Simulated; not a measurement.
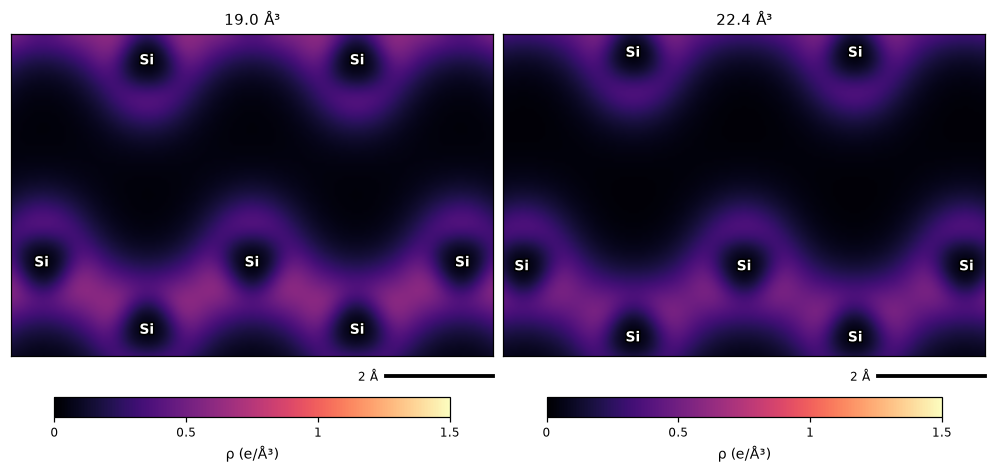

Si. The valence charge density (pseudo) of cells scaled evenly to different volumes (given per atom above each panel), on the (011̄) plane of each (indices in the axes of the cell below), at one length scale and on one colour scale.

Method: DFT PBE, scalar-relativistic, plane waves, PAW.

The largest cell:

```cif
data_structure
_symmetry_space_group_name_H-M 'P 1'
_symmetry_Int_Tables_number 1
_cell_length_a 4.1445
_cell_length_b 4.1445
_cell_length_c 3.7530
_cell_angle_alpha 63.079
_cell_angle_beta 63.079
_cell_angle_gamma 53.843
_cell_volume 44.84
loop_
_atom_site_label
_atom_site_type_symbol
_atom_site_fract_x
_atom_site_fract_y
_atom_site_fract_z
_atom_site_occupancy
Si1 Si 0.50000 0.50000 0.50000 1
Si2 Si 0.75000 0.75000 0.75000 1
```

| volume (Å³/atom) | Si–Si contact in the plane (Å) | ρ at its midpoint (e/Å³) | pressure (GPa) | 
| --- | --- | --- | --- |
| 18.98 | 2.328 | 0.584 | 6.2 | 
| 19.97 | 2.367 | ? | ? | 
| 22.42 | 2.461 | 0.492 | −6.9 | 

Q: Estimate the missing row, and compare with the calculation.

A: Over the known rows ln ρ falls by 1.29 per Å of Si–Si distance (the line through the two), which gives 0.555 e/Å³ at 2.367 Å; the calculation gives 0.556 e/Å³. For the pressure, a straight line in volume between the neighbouring rows gives 2.4 GPa; the calculation gives 1.2, lower because pressure rises ever faster on compression.

Cost: 3 timed runs behind this (PBE single point; inputs of 2 atoms) took 2.8 to 3.1 s of wall time each, on one thread of Arm Neoverse V1. Launch command: `dft run input.yaml --threads 1 --pin off --max-ram 2048MiB --backend cpu --events-out ev --progress --plain --runs-dir out`. The hosts were shared with other jobs. The program was a development build.
